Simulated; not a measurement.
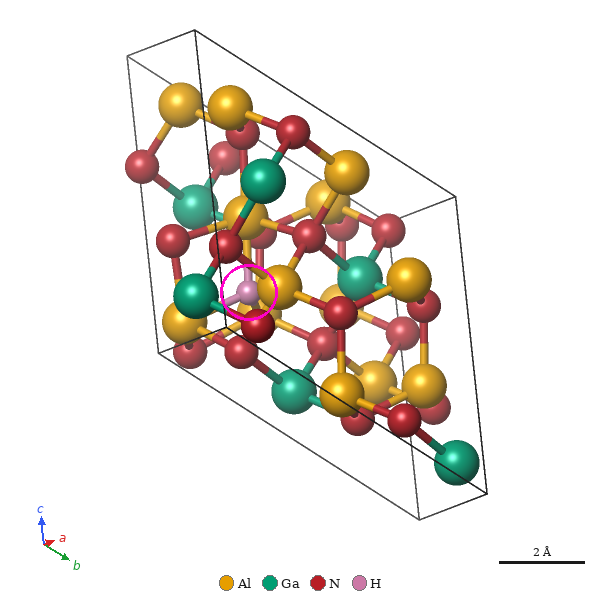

We look at a ball-and-stick model of the crystal from a general direction. The parallelepiped is the supercell. The host is Al₃GaN₄, in a cell of 32 sites, and the cell carries a charge of -1. A ring marks the defect's site.

### Name the defect and give its surroundings.

An interstitial hydrogen atom. It is bonded to three Al in a trigonal pyramidal arrangement at about 1.8 Å.

The atoms were relaxed in the host's cell with the program, DFT PBE, scalar-relativistic, plane waves, PAW.

Time and hardware: the PBE relaxation behind this needed 17 s (wall time) on 4 threads of Intel Xeon Platinum 8375C (Ice Lake). Shared machine; development build.
